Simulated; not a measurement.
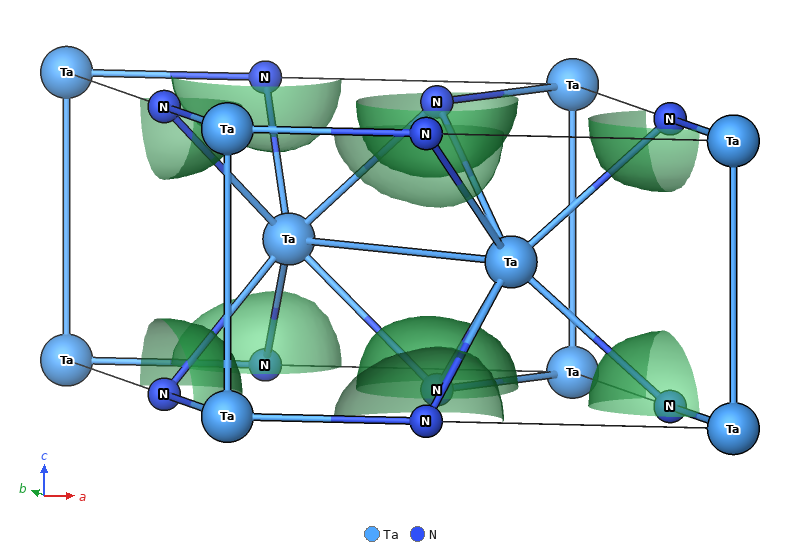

*TaN. Density of the Kohn–Sham states from −6.4 to −3.2 eV about the Fermi level (the middle third of the occupied valence band), scaled to one electron a cell: green surface at 0.03 1/Å³, in the conventional cell seen slightly off an axis.*

Space group P-62m; the calculation finds a residual pressure of about 5 GPa at this fixed cell. Spin-orbit coupling, left out here, splits and shifts the levels of such heavy elements, by tenths of an eV up to several eV.

Theory: DFT PBE, scalar-relativistic, plane waves, PAW.

The plotted fields are those of the smooth pseudo-waves, so they aren't physical inside the PAW spheres.

Q: What is the character of these states?

A: Projected on a minimal set of atomic orbitals (Löwdin), they are N 2p (65 %) and Ta 5d (30 %).
In space (atomic cells sized by Bader volumes) the density divides as N about 65 % and Ta about 35 %.

The run took 2.4 s on 2 threads of Intel(R) Xeon(R) 6975P-C (Granite Rapids), with other jobs on the host, peak memory 0.41 GiB.
